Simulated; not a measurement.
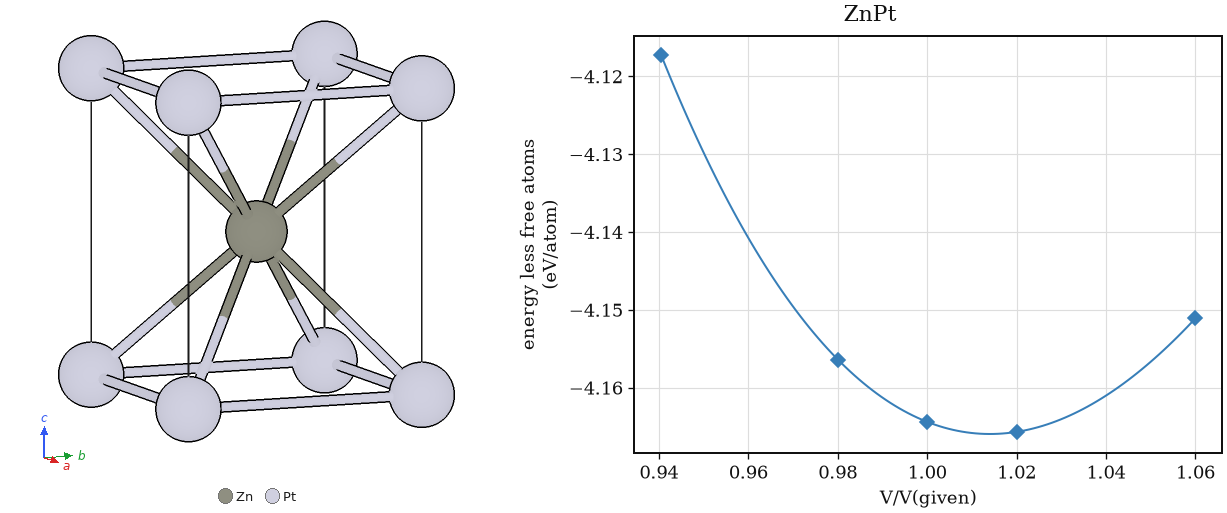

The plot gives the computed energy less free atoms against V/V(given) for ZnPt, space group P4/mmm (No. 123). The conventional cell is drawn beside the plot.

The given structure:
```cif
data_structure
_symmetry_space_group_name_H-M 'P 1'
_symmetry_Int_Tables_number 1
_cell_length_a 2.8640
_cell_length_b 2.8640
_cell_length_c 3.5100
_cell_angle_alpha 90.000
_cell_angle_beta 90.000
_cell_angle_gamma 90.000
_cell_volume 28.79
loop_
_atom_site_label
_atom_site_type_symbol
_atom_site_fract_x
_atom_site_fract_y
_atom_site_fract_z
_atom_site_occupancy
Zn1 Zn 0.50000 0.50000 0.50000 1
Pt1 Pt 0.00000 0.00000 0.00000 1
```

Method: periodic Kohn-Sham DFT of a crystal at fixed atoms, scaled to the stated factor times the given cell; pressure positive in compression, energy less spherical unpolarised free atoms. Level: PBE.

| setting | value |
| --- | --- |
| method | all-electron LAPW |
| relativity | scalar |
| k mesh | 11×11×9 |
| occupations | Fermi–Dirac |
| smearing width | 0.05 eV |
| basis error target | 0.25 (meV/atom) |
| nucleus | Gaussian |

V(given) is 14.40 Å³/atom.

From this curve and the settings, what does the calculation give for the pressure at the same points?

The pressure falls from 15.9 GPa at V/V(given) 0.941 to −6.9 GPa at 1.060, and changes sign near 1.014.

| V/V(given) | pressure (GPa) |
| --- | --- |
| 0.941 | 15.9 |
| 0.980 | 6.5 |
| 1.000 | 2.5 |
| 1.020 | −1.0 |
| 1.060 | −6.9 |

Limits of the calculation: no spin-orbit coupling on heavy atoms; the atomic fractions, and in a volume scan the shape, are frozen while scaling, which makes layered, chain and framework solids too stiff.

Time and hardware: 5 timed runs behind this (inputs of 2 atoms) needed 42 to 74 s of wall time each (median 48 s), on one thread (processor not recorded). Launch command: `dft run input.yaml --threads 1 --pin off --max-ram 2048MiB --backend cpu --events-out ev --progress --plain --runs-dir out`. The program was a development build.
